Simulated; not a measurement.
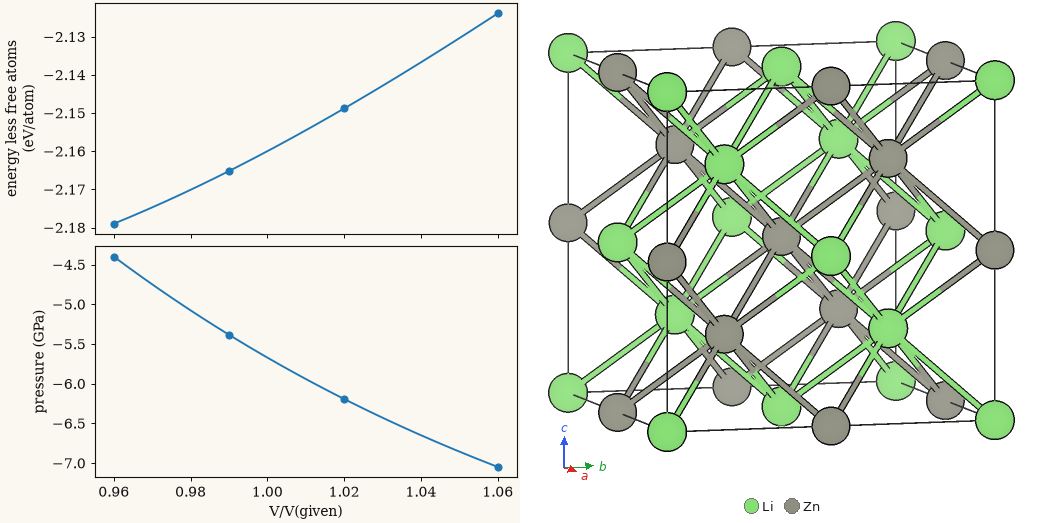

The figure shows the energy less free atoms and pressure against V/V(given) for LiZn, space group Fd-3m (No. 227). The conventional cell is drawn beside the plot.

Structure:
```
CELL_PARAMETERS angstrom
0.00000 3.11100 3.11100
3.11100 0.00000 3.11100
3.11100 3.11100 0.00000
ATOMIC_POSITIONS crystal
Li 0.50000 0.50000 0.50000
Li 0.75000 0.75000 0.75000
Zn 0.00000 0.00000 0.00000
Zn 0.25000 0.25000 0.25000
```

Computed with an electronic-structure code: periodic Kohn-Sham DFT of a crystal at fixed atoms, scaled to the stated factor times the given cell; pressure positive in compression, energy less spherical unpolarised free atoms. Level: LDA.

- method: all-electron LAPW
- relativity: scalar
- k mesh: 9×9×9
- occupations: Fermi–Dirac
- smearing width: 0.08 eV
- basis error target: 0.5 (meV/atom)
- nucleus: Gaussian

V(given) is 15.05 Å³/atom.

**Read off the course of the energy less free atoms.**

It rises from −2.1790 eV/atom at V/V(given) 0.96 to −2.1239 eV/atom at 1.06.

**Read off the course of the pressure.**

It falls from −4.400 GPa at V/V(given) 0.96 to −7.048 GPa at 1.06.

Limits of the calculation: the volumes run don't bracket the minimum of the energy, so any equilibrium value is extrapolated.

Run times: 4 timed runs behind this (inputs of 4 atoms) took 23 to 25 s of wall time each, on one thread of Arm Neoverse V2. Launch command: `dft run input.yaml --threads 1 --pin off --max-ram 4096MiB --backend cpu --events-out ev --progress --plain --runs-dir out`. The hosts were shared, so the times are rough. The program was a development build.
